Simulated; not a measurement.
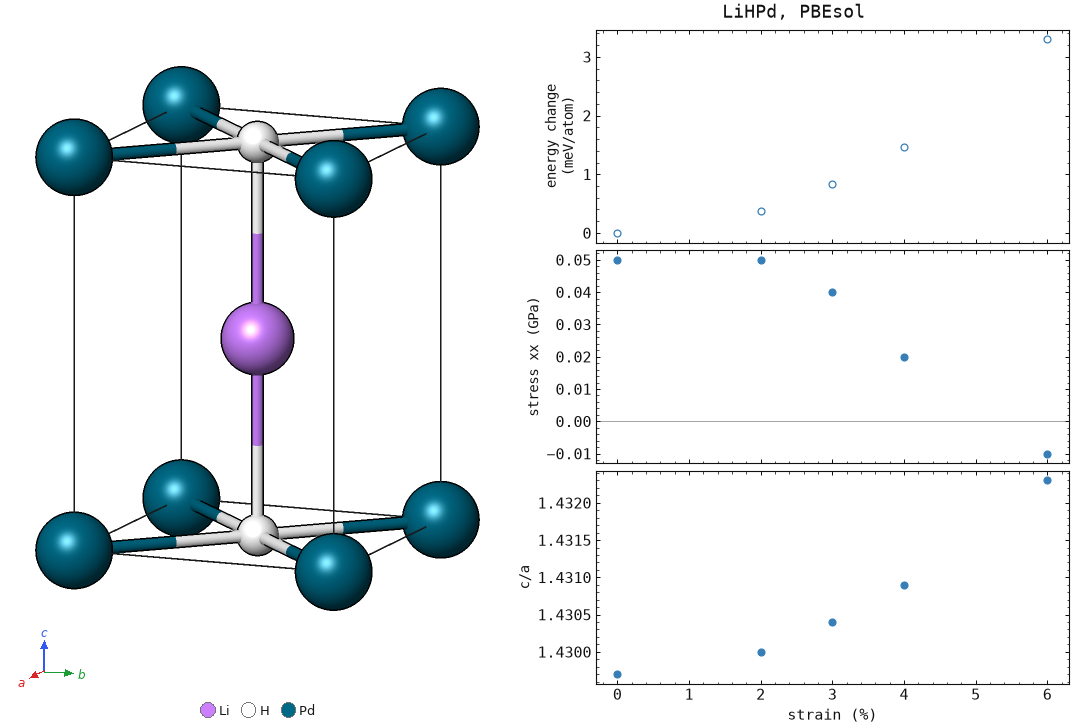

Plotted: energy change, stress xx and c/a against strain for LiHPd, space group P4/mmm (No. 123). The cell is drawn beside the plot.

Structure:
```yaml
crystal:
  lattice:
    - [2.75403, 0.00000, 0.00000]
    - [0.00000, 2.75403, 0.00000]
    - [0.00000, 0.00000, 3.93753]
  atoms:
    - { symbol: Li, position: [0.50000, 0.50000, 0.50000] }
    - { symbol: H, position: [0.50000, 0.50000, 0.00000] }
    - { symbol: Pd, position: [0.00000, 0.00000, 0.00000] }
```

How it was computed, with an electronic-structure code: energy, stress and cell of a relaxed crystal along a series of strains, atoms and what the cell freedom names relaxed within the symmetry; stress is positive in compression; plane waves with PAW datasets, Γ-centred k mesh; energies extrapolated to zero smearing. Level: PBEsol, no spin polarisation.

- wave cutoff: 420 eV
- k mesh: 16×16×10
- occupations: Gaussian
- smearing width: 0.1 eV
- strain kind: shear ca
- cell freedom: cell held, c moved along a by strain times its height

The point at strain 1 % is left out of the plot. What does the calculation give there?

```csv
strain (%),energy change (meV/atom),stress xx (GPa),c/a
1,0.09,0.05,1.4298
```

Keep in mind: given cell holds a small stress on this mesh.

Time and hardware: 5 timed runs behind this (PBEsol single point; inputs of 3 atoms) took 5.2 to 14 s of wall time each (median 14 s), on one thread (processor not recorded). The program was a development build.
